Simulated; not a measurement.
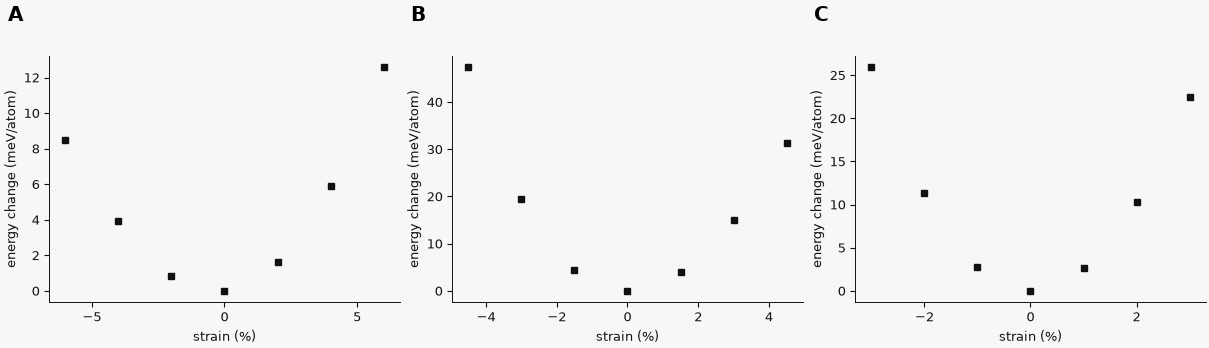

Each panel shows the energy change against strain for one of these solids: Al₂Ru, I4/mmm (No. 139), 14.0 Å³/atom, strain kind biaxial ab; Cu, Fm-3m (No. 225), 12.0 Å³/atom, strain kind uniaxial c; Ni₃Ge, Pm-3m (No. 221), 11.5 Å³/atom, strain kind biaxial ab.

Computed with an electronic-structure code: energy, stress and cell of a relaxed crystal along a series of strains, atoms and what the cell freedom names relaxed within the symmetry; stress is positive in compression; plane waves with PAW datasets, Γ-centred k mesh; energies extrapolated to zero smearing. Level: PBE, no spin polarisation.

Match the panels to the solids.

Answer. A is Cu (energy change from 0.00 meV/atom to 12.58 meV/atom); B is Ni₃Ge (energy change from 0.00 meV/atom to 47.37 meV/atom); C is Al₂Ru (energy change from 0.00 meV/atom to 25.92 meV/atom).

For Cu, limits of the calculation: given cell holds a small stress on this mesh.

For Ni₃Ge, limits of the calculation: no spin polarisation, a magnetic state may lie lower.

Time and hardware: 21 timed runs behind this (inputs of 2 to 6 atoms) took 4.2 s to 4.6 min of wall time each (median 84 s), on one thread of AMD EPYC 7R43 (Zen 3) or Intel Xeon 6975P-C (Granite Rapids). The hosts were shared, and the program was a development build.
